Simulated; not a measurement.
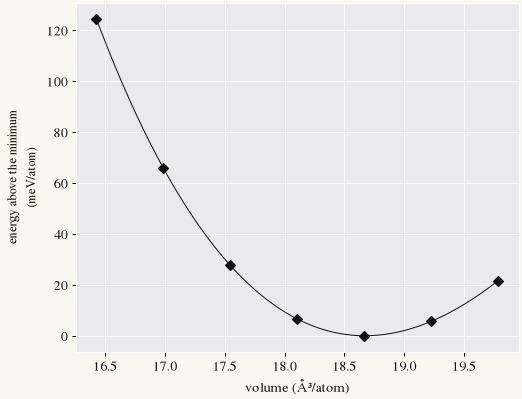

The figure shows the energy above the minimum against volume for ZrGeSe, space group P4/nmm (No. 129).

Structure:
```
CELL_PARAMETERS angstrom
3.68081 0.00000 0.00000
0.00000 3.68081 0.00000
0.00000 0.00000 8.26707
ATOMIC_POSITIONS crystal
Zr 0.00000 0.50000 0.26306
Zr 0.50000 0.00000 0.73694
Ge 0.00000 0.00000 0.00000
Ge 0.50000 0.50000 0.00000
Se 0.00000 0.50000 0.61998
Se 0.50000 0.00000 0.38002
```

Method: third-order Birch-Murnaghan fit to density functional energies at scaled volumes of the given relaxed cell, shape and atoms relaxed at each volume (as far as symmetry leaves them free); energies count from the fitted minimum; plane waves with PAW datasets, Γ-centred k mesh. Level: PBEsol, no spin polarisation.

```csv
setting,value
wave cutoff,420 eV
k mesh,10×10×6
occupations,Gaussian
smearing width,0.1 eV
```

From this curve and the settings, what does the calculation give for the pressure at the same points?

The pressure falls from 20.01 GPa at volume 16.427 Å³/atom to −5.85 GPa at 19.788 Å³/atom, and changes sign near 18.67 Å³/atom.

```
volume (Å³/atom)  pressure (GPa)
          16.427           20.01
          16.987           13.70
          17.548            8.36
          18.108            3.83
          18.668            0.01
          19.228           -3.22
          19.788           -5.85
```

Wall time of the runs with 6 atoms in the input, where recorded: PBEsol fixed-volume relaxation (6 runs), 53 s to 1.8 min each on 1 to 2 threads; PBEsol cell relaxation, 90 s on 2 threads. They ran on Arm Neoverse V2. Launch command of the longest: `dft run input.yaml --threads 1 --pin off --max-ram 2560MiB --backend cpu --events-out ev --progress --plain --runs-dir out`. This isn't a like-for-like benchmark. The hosts were shared, and the program was a development build.
